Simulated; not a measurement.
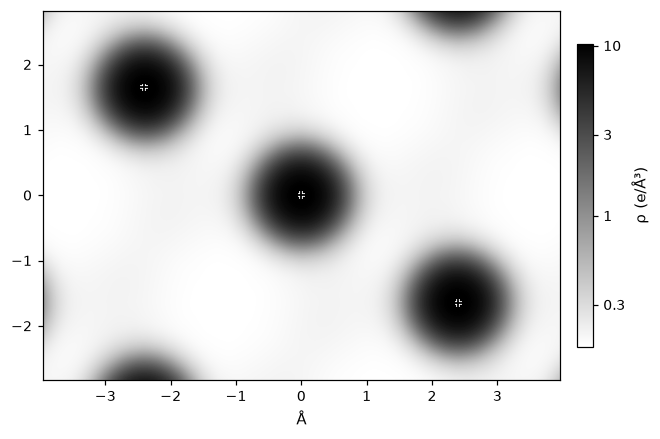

The valence charge density (pseudo) on a plane through atoms (crosses mark nuclei in the plane).

Computed with DFT PBE, scalar-relativistic, plane waves, PAW.

Candidates:
A. ZrO2, a = 5.26 Å, b = 5.07 Å, c = 5.08 Å, α = 90.00°, β = 90.00°, γ = 90.00°. Space group Pca2₁; computed pressure about 6 GPa in this cell.
B. Ti, a = 2.86 Å, b = 2.86 Å, c = 7.22 Å, α = 90.00°, β = 89.99°, γ = 120.00°. Space group R-3m; changed on purpose from its base cell (band edges of the strained film's bulk); computed pressure about 2 GPa in this cell; computed without spin polarisation.
C. Ag (slab), a = 2.93 Å, b = 2.93 Å, c = 24.60 Å, α = 90.00°, β = 90.00°, γ = 120.00°. Computed without spin polarisation.

Q: Which system is this?

A: Candidate B: Ti on the (110) plane of the conventional cell, which holds Ti. Ti–Ti (2.92 Å): ρ at the midpoint is about 0.19 e/Å³.

Run times: 3 timed runs behind this took 5.2 s to 2.2 min of wall time each, on 1 to 2 threads of Intel Xeon Platinum 8259CL (Skylake/Cascade Lake) or Intel Xeon Platinum 8488C (Sapphire Rapids). The hosts were shared, and the program was a development build.
